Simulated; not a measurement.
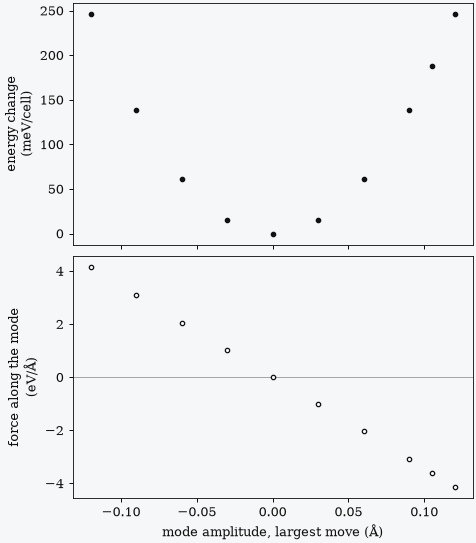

The plot gives the computed energy change and force along the mode against mode amplitude for SiGe, space group P6_3mc (No. 186).

Starting cell:
```yaml
crystal:
  lattice:
    - [-3.90060, 0.00000, 0.00000]
    - [0.00000, 6.75603, 0.00000]
    - [1.95030, -3.37802, -6.44339]
  atoms:
    - { symbol: Si, position: [0.06273, 0.72939, 0.12545] }
    - { symbol: Si, position: [0.56273, 0.22939, 0.12545] }
    - { symbol: Si, position: [0.81273, 0.14606, 0.62545] }
    - { symbol: Si, position: [0.31273, 0.64606, 0.62545] }
    - { symbol: Ge, position: [0.24977, 0.91644, 0.49955] }
    - { symbol: Ge, position: [0.74977, 0.41644, 0.49955] }
    - { symbol: Ge, position: [0.99977, 0.33311, 0.99955] }
    - { symbol: Ge, position: [0.49977, 0.83311, 0.99955] }
```

Displacement pattern for amplitude 1 (x, y, z for each atom, in the order of the cell):
```tsv
atom	x	y	z
Si1	0.00	0.67	-0.74
Si2	0.00	-0.67	0.74
Si3	0.00	-0.10	0.00
Si4	0.00	0.10	0.00
Ge5	0.00	-0.04	0.19
Ge6	0.00	0.04	-0.19
Ge7	0.00	-0.16	0.07
Ge8	0.00	0.16	-0.07
```

Method: a normal mode of the cell frozen into a crystal at growing amplitude, by plane-wave density functional theory with PAW datasets, free energies less that of the undisturbed cell; scalar-relativistic. Level: PBEsol, no spin polarisation.

- wave cutoff: 420 eV
- k mesh: 10×10×10
- occupations: Gaussian
- smearing width: 0.03 eV
- k shift: (0, 0, 0) (mesh steps)
- start: relaxed

The points at mode amplitude −0.09, −0.03, 0.06 and 0.12 follow from computed ones by symmetry.

Question: Does the undistorted structure sit at the bottom of the curve?

Answer: Yes: the energy rises on both sides of the starting structure, which is therefore a minimum along this path.

Question: What does the force along the mode do across the range?

Answer: It falls from 4.14 eV/Å at mode amplitude −0.120 Å to −4.14 eV/Å at 0.120 Å, and changes sign near 0.000 Å.

Question: What does the calculation give for the harmonic force constant k (E = k x²/2 near the start)?

Answer: 33.9 eV/Å².

Question: What does the calculation give for the phonon wavenumber?

Answer: 372 cm⁻¹.

Timing: 6 of the runs behind this (PBEsol single point; inputs of 8 atoms) took 79 s to 2.2 min of wall time each (median 1.7 min), on 2 threads of Intel Xeon at 2.7 GHz. Launch command: `dft run input.yaml --threads 2 --pin off --max-ram 5120MiB --backend cpu --events-out ev --progress --plain --runs-dir out`. The hosts were shared with other jobs. The program was a development build.
